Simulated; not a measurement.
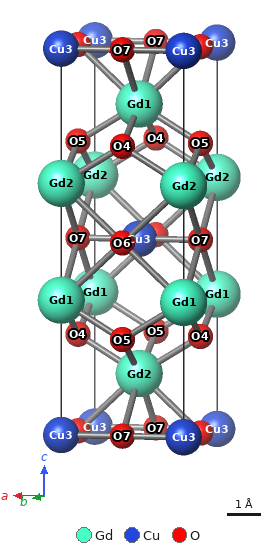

The starting point is solid Gd2CuO4 (built on the Gd2CuO4-type type). Style: ball-and-stick. Shown: the conventional cell (2 times the calculation's cell), from a free direction. Lengths and directions refer to the drawn axes.

Computed with an electronic-structure code, DFT PBE+U, scalar-relativistic, plane waves, PAW. Set-up: plane-wave cutoff 420 eV; k-point mesh 10 × 10 × 10; occupations gaussian; smearing width 0.05 eV; U Gd 6.0, Cu 4.0 eV; collinear spin.

Now this is done to it. The cell is strained by +2.0 % along a and none across it (volume +2.0 %), the atoms keeping their fractional coordinates. No relaxation follows.

> Predict the response.

It costs 4.5 meV per atom. Pressure: 0.0 GPa before, −3.1 GPa after. The principal stresses (compression positive) are −1.1 GPa along c, −2.7 GPa along b, −5.3 GPa along a. The largest forces, 0.17 eV/Å, act on Gd1 and Gd2; on Gd1 it points along −c. The absolute magnetisation per cell goes from 14.19 to 14.20 μB (net moment 13.98 and 13.98 μB). Near-neighbour distances before and after: Cu–O 1.964 → 1.964 to 2.003 Å, Gd–O 2.293 → 2.293 to 2.327 Å, Gd–O 2.672 → 2.672 to 2.701 Å. The space group (tolerance 0.01 Å) goes from I4/mmm (No. 139) to Immm (No. 71).

The changed structure in the same view:

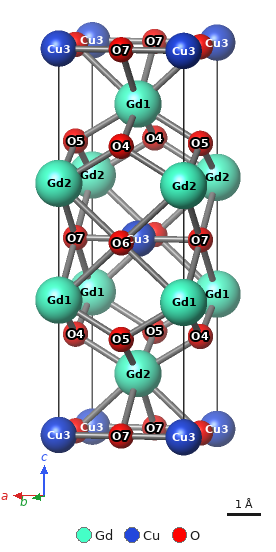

Wall time of the runs with 7 atoms in the input: PBE+U single point, 79 s; PBE+U fixed-volume relaxation, 81 s. They ran on 4 threads of Intel Xeon Platinum 8488C (Sapphire Rapids). The times give a sense of scale, and aren't a controlled comparison. The hosts were shared with other jobs. The program was a development build.
